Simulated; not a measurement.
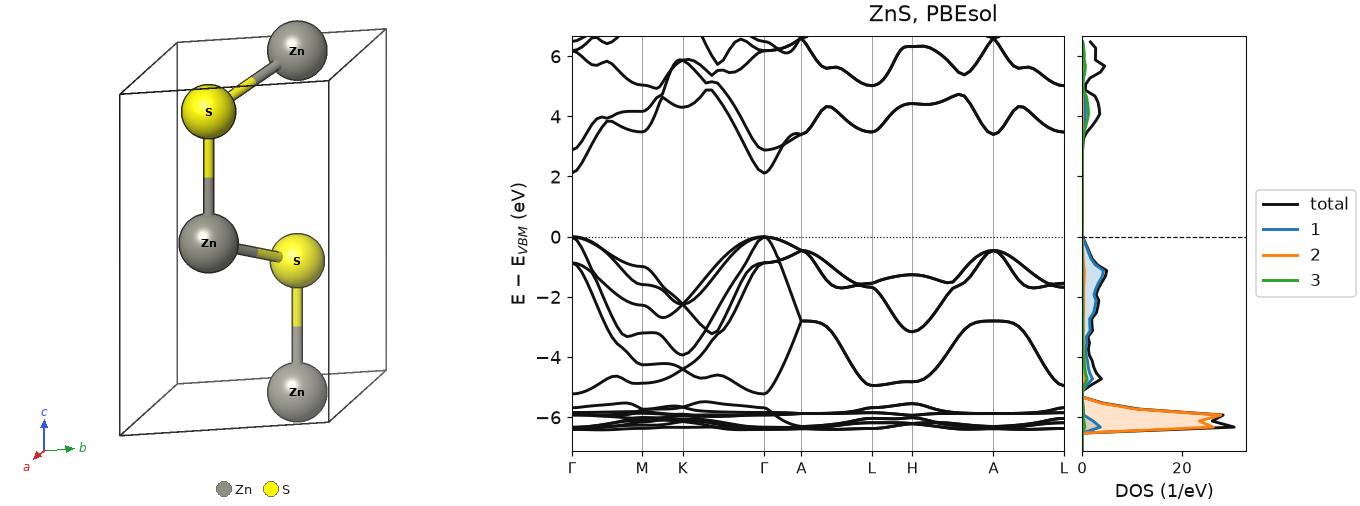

Band structure and density of states, beside the structure. Energies are counted from the top of the valence band. The path runs straight from each named point to the next. The partial curves are projected on atomic shells; they sum to less than the total at higher energies, where shells without a projector contribute.

Calculation on ZnS, space group P6_3mc (No. 186), 4 atoms in the cell; a = 3.81 Å, b = 3.81 Å, c = 6.23 Å, α = 90.00°, β = 90.00°, γ = 120.00°.

Method: DFT, PBEsol, all-electron LAPW, scalar-relativistic, no spin polarisation, 8×8×5 k mesh, Fermi-Dirac smearing of 0.03 eV.

**The numbered curves are projections. Which is which? The candidates: S 3p, Zn 3d, Zn 4s.**

1 is S 3p; 2 is Zn 3d; 3 is Zn 4s.

**Read off the fundamental gap and say whether it is direct.**

A semiconductor. The gap along this path is 2.11 eV and direct: both edges lie at Γ.

The atoms aren't at rest in this cell (largest force 0.3 eV/Å), so the relaxed material can differ.

Cost: the run behind this (4 atoms in its input) needed 66 s of wall time on one thread of Intel Xeon Platinum 8259CL (Skylake/Cascade Lake), with a peak memory of 0.44 GiB. The host was shared, and the program was a development build.
